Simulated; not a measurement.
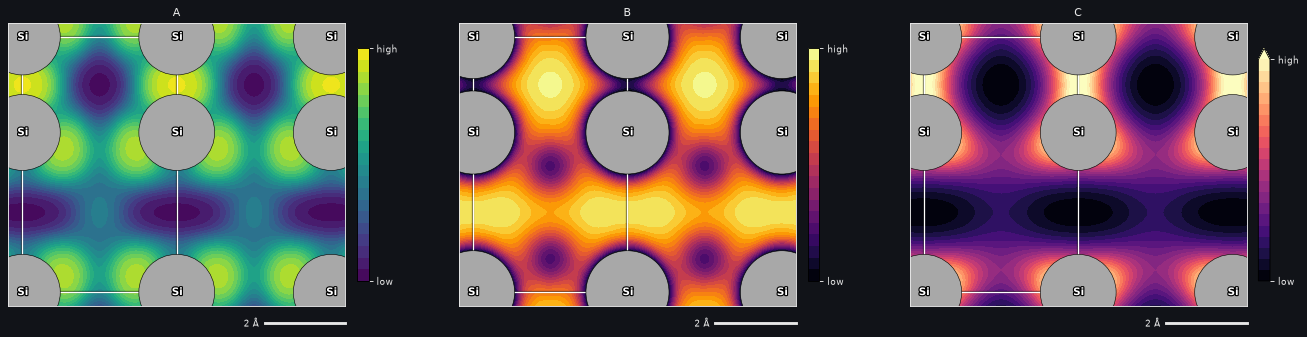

Si: 3 fields on the (100) plane of the conventional cell, with unlabelled colour scales. Grey discs cover the atomic cores.

Space group P6₃/mmc; a cell that goes back to a database of computed crystals (as listed there, or changed since), not necessarily the ambient phase.

These are results of an electronic-structure code, Kohn-Sham DFT of a periodic cell, HSE06 form with a typed share of exact exchange, built-in PAW, not measurements.

Question: The panels show electron localisation function, electrostatic potential energy of an electron and valence pseudo-density in some order. Assign them.

Answer: Panel A: electron localisation function. Panel B: electrostatic potential energy of an electron (low next to the atoms, rising into the space between them). Panel C: valence pseudo-density. From the grid: Si–Si (2.37 Å): the density is about 0.56 e/Å³ at the midpoint; the ELF peaks at about 0.95 between the atoms (a shared electron pair).

Timing: a run of the calculation behind this (4 atoms in its input) took 5.3 s of wall time on 2 threads of Arm Neoverse V2, with a peak memory of 0.59 GiB. The host was shared with other jobs. The program was a development build.
